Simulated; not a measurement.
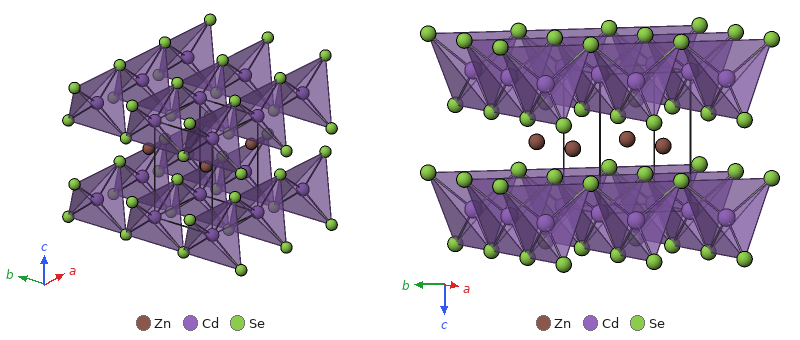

Polyhedra are drawn about Cd (bonds: Cd–Se below 2.9 Å); other atoms are plain spheres. Two views of the same piece.

The compound is ZnCdSe₂ (space group P-4m2, No. 115), taken as the end point of a relaxation with DFT, LDA, plane waves, PAW.

Sharing among the drawn polyhedra:

```
site         polyhedron  corner-sharing neighbours  edge-sharing  face-sharing  bond (Å)
  Cd  CdSe4 tetrahedron                          4             0             0      2.59
```

They form layers of corner-sharing tetrahedra parallel to (001). Their corner atoms also have Zn as close neighbours (those links are not drawn).

Run time: the LDA relaxation behind this (4 atoms in its input) took 17 s of wall time on 2 threads of Intel Xeon 6975P-C (Granite Rapids), with a peak memory of 0.44 GiB. The host was shared, and the program was a development build.
